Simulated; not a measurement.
A series of calculations on TiCd

### Relaxation

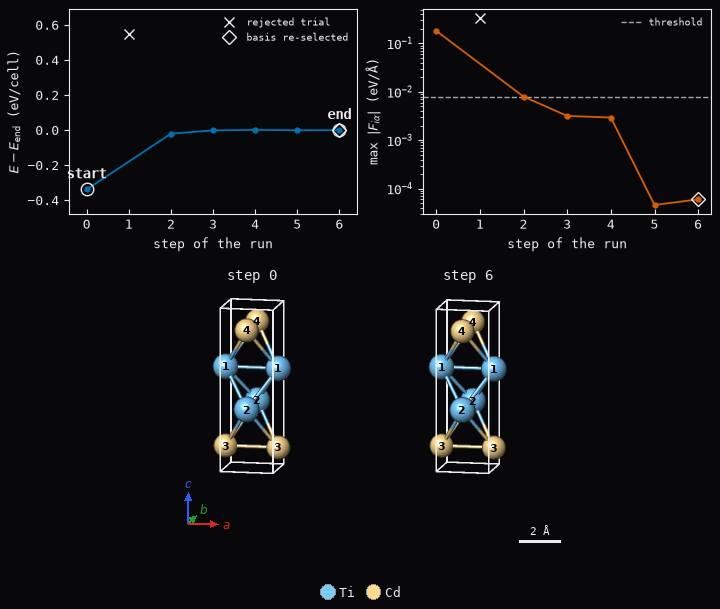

First and last geometry of a relaxation of crystalline TiCd (set up in P4/nmm), with the history of the run. A ball-and-stick model of the cell of the calculation, seen slightly off an axis.

Case: relaxed at 50 GPa.

Theory: DFT PBEsol, scalar-relativistic, plane waves, PAW.

The input:
```yaml
crystal:
  lattice:
    - [2.6353631403, 0.0, 0.0]
    - [0.0, 2.6353631403, 0.0]
    - [0.0, 0.0, 8.1344076969]
  atoms:
    - { symbol: Ti, position: [0.0, 0.5, 0.61442688] }
    - { symbol: Ti, position: [0.5, 0.0, 0.38557312] }
    - { symbol: Cd, position: [0.0, 0.5, 0.1302139339] }
    - { symbol: Cd, position: [0.5, 0.0, 0.8697860661] }
basis:
  ecutwfc: 420
kpoints:
  mp_grid: { grid: [16, 16, 6] }
hamiltonian:
  xc: pbesol
scf:
  occupations: { method: gaussian, width: 0.1 }
output:
  forces: true
  stress: true
  eigenvalues: true
relax:
  adjacent_minimum: "off"
  f_tol: 0.008
  max_steps: 50
  cell: { stress_tol: 0.08, p_target: 50.0 }
```

Command:
```bash
dft run input.yaml --threads 1 --pin off --max-ram 2560MiB --backend cpu --events-out ev --progress --plain --runs-dir out
```

**What do the curves and the structures tell?**

It converged. The largest moves relative to the cell, 0.009 Å, are those of Ti1 and Ti2. Ti2 goes along −c. Largest moves by element: Ti 0.009 Å, Cd 0.002 Å. Cell: a = b 2.635 → 2.617 Å (−0.7 %), c 8.134 → 8.081 Å (−0.7 %). Volume −2.0 %. Some distances before and after: Ti1–Cd4 2.791 → 2.767 Å, Cd3–Cd4 2.821 → 2.799 Å, Ti1–Ti1 2.635 → 2.617 Å, Cd3–Cd3 2.635 → 2.617 Å. The space group stays P4/nmm (No. 129). After 4 accepted moves (6 points after the start) the energy has risen by 0.338 eV per cell of the calculation. With the target pressure of 50 GPa, the enthalpy E + pV changes by −23.0 meV per cell of the calculation. Largest force component: 0.18 eV/Å at the start, under 0.0001 eV/Å at the end. The pressure goes from 44.18 to 50.01 GPa. The line search rejected the trial step at point 1 of the run, counted from 0. At 1 point the geometry stayed and the basis and grid were re-selected for the new cell (energy shift of 0.4 meV per cell of the calculation at most each time). Cost: 2.5 min on 1 thread of Arm Neoverse V1, with other jobs on the host, peak memory 0.56 GiB.

### Relaxation

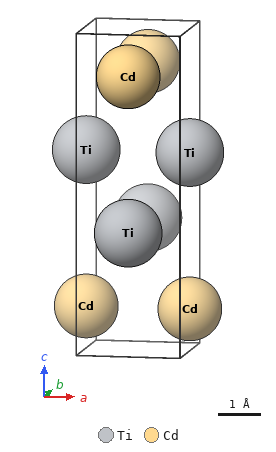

Solid TiCd (set up in P4/nmm), before the relaxation. Style: spheres-only. Shown: the cell of the calculation, slightly off an axis.

Case: relaxed at 90 GPa.

All numbers below come from an electronic-structure code, DFT PBEsol, scalar-relativistic, plane waves, PAW.

Input file:
```yaml
crystal:
  lattice:
    - [2.5480151127, 0.0, 0.0]
    - [0.0, 2.5480151127, 0.0]
    - [0.0, 0.0, 7.8682045042]
  atoms:
    - { symbol: Ti, position: [0.0, 0.5, 0.6155325123] }
    - { symbol: Ti, position: [0.5, 0.0, 0.3844674877] }
    - { symbol: Cd, position: [0.0, 0.5, 0.1299174458] }
    - { symbol: Cd, position: [0.5, 0.0, 0.8700825542] }
basis:
  ecutwfc: 420
kpoints:
  mp_grid: { grid: [16, 16, 6] }
hamiltonian:
  xc: pbesol
scf:
  occupations: { method: gaussian, width: 0.1 }
output:
  forces: true
  stress: true
  eigenvalues: true
relax:
  adjacent_minimum: "off"
  f_tol: 0.008
  max_steps: 50
  cell: { stress_tol: 0.08, p_target: 90.0 }
```

Launched with:
```bash
dft run input.yaml --threads 1 --pin off --max-ram 2560MiB --backend cpu --events-out ev --progress --plain --runs-dir out
```

**Where does the relaxation end?**

The atoms keep their places relative to the cell (all moves are under 0.005 Å). Cell: a = b 2.548 → 2.520 Å (−1.1 %), c 7.868 → 7.797 Å (−0.9 %). Volume −3.1 %. Near-neighbour distances that change, for instance: Ti1–Cd4 2.694 → 2.664 Å, Ti1–Ti1 2.548 → 2.520 Å, Cd3–Cd3 2.548 → 2.520 Å, Ti1–Ti2 2.560 → 2.537 Å. The space group stays P4/nmm (No. 129). The energy rises by 204 meV per atom in 4 accepted moves (6 points after the start). With the target pressure of 90 GPa, the enthalpy E + pV changes by −16.0 meV per atom. The largest force component goes from 0.091 to 0.00026 eV/Å. Pressure: 77.29 GPa at the start and 90.01 GPa at the end. The line search rejected the trial step at point 1 of the run, counted from 0. The SCF was repeated once at an unchanged geometry on a basis and grid sized afresh for the cell, which shifted the energy by 0.2 meV per atom at most.

The end point in the same view:

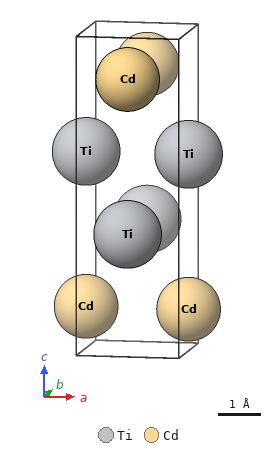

### A change

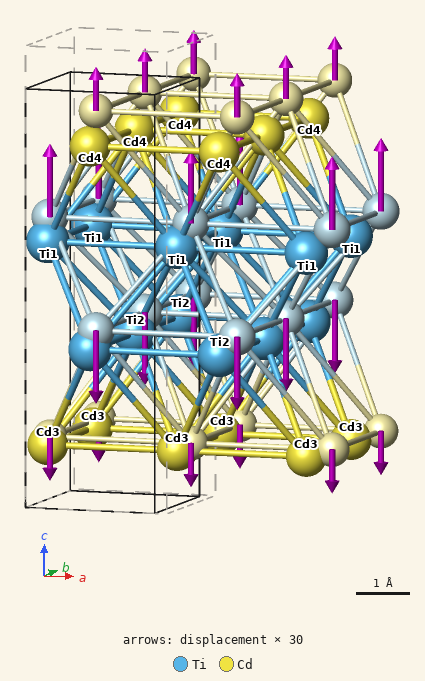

Crystalline TiCd (set up in P4/nmm), drawn pale, and a changed version of it, drawn solid. The purple arrows show how the atoms are displaced (without the part that the change of the cell carries along), magnified 30 times. Style: ball-and-stick. Shown: the cell of the calculation, repeated 2 × 2 × 1 with one cell outlined, slightly off an axis.

All numbers below come from DFT PBEsol, scalar-relativistic, plane waves, PAW. (plane-wave cutoff 420 eV; occupations gaussian; smearing width 0.1 eV; no spin polarisation) The k-mesh is chosen for each cell (14×14×6, 16×16×6).

> Describe the change and its computed effect.

The crystal is put under a hydrostatic pressure of 50 GPa. Cell and atoms are relaxed at that pressure. It costs 522 meV per atom. (The two runs use different k-meshes.) Pressure: 0.0 GPa before, 50.0 GPa after. The volume changes by −23.9 %, with a = b 2.857 → 2.617 Å (−8.4 %), c 8.908 → 8.081 Å (−9.3 %). The largest moves relative to the cell, 0.047 Å, are those of Ti1 and Ti2. Ti2 goes along −c. By element the largest moves are Ti 0.047 Å, Cd 0.028 Å. Near-neighbour distances before and after: Cd–Cd 3.120 → 2.799 Å, Cd–Ti 3.053 → 2.767 Å, Ti–Ti 2.857 → 2.617 Å, Cd–Cd 2.857 → 2.617 Å. The space group stays P4/nmm (No. 129).
